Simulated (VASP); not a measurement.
W

Input

```
ALGO = Fast
EDIFF = 1E-6
ENCUT = 520
GGA = PS
ISIF = 2
ISMEAR = -1
LASPH = T
LCHARG = T
LELF = T
LREAL = F
LVHAR = T
LWAVE = F
NBANDS = 66
NELM = 100
PREC = Accurate
SIGMA = 0.1
```

Run with:

```sh
cat potpaw_PBE.64/W_sv/POTCAR > POTCAR
mpirun -np 1 vasp_std > vasp.out
```

Below, planes, directions and counts refer to the conventional cell (a = 5.10 Å, b = 5.10 Å, c = 5.10 Å, α = 90.00°, β = 90.00°, γ = 90.00°).

Space group Pm-3n; computed pressure about −11 GPa in this cell.

The calculation used Kohn-Sham DFT of a periodic cell, PBEsol, VASP PAW PBE potentials, recommended in VASP.

What will maps of the valence pseudo-density and electron localisation function show?

Answer. W–W (2.55 Å): ρ at the midpoint is about 0.57 e/Å³; the ELF is about 0.35 at the midpoint.
W–W (2.85 Å): ρ is about 0.36 e/Å³ halfway; the ELF is about 0.40 at the midpoint.

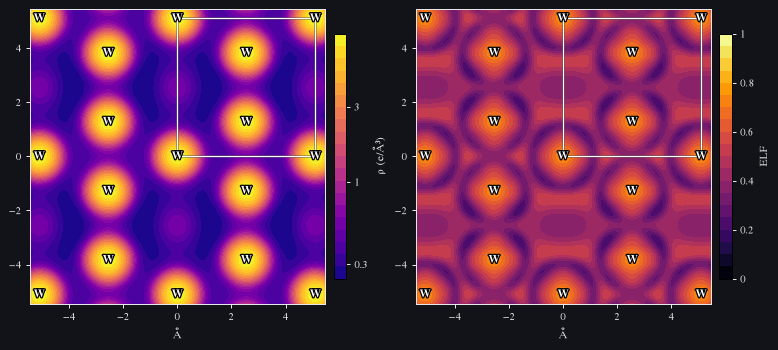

Computed valence pseudo-density and electron localisation function on the (100) plane of the conventional cell, in this order. 

Core electrons are frozen (PAW), and the valence fields are smoothed inside the atomic spheres.

The PBEsol single point behind this (8 atoms in its input) took 1.9 min (wall time) on one MPI rank of AMD EPYC 9R45 (Zen 5). The host was shared, so the time is rough.
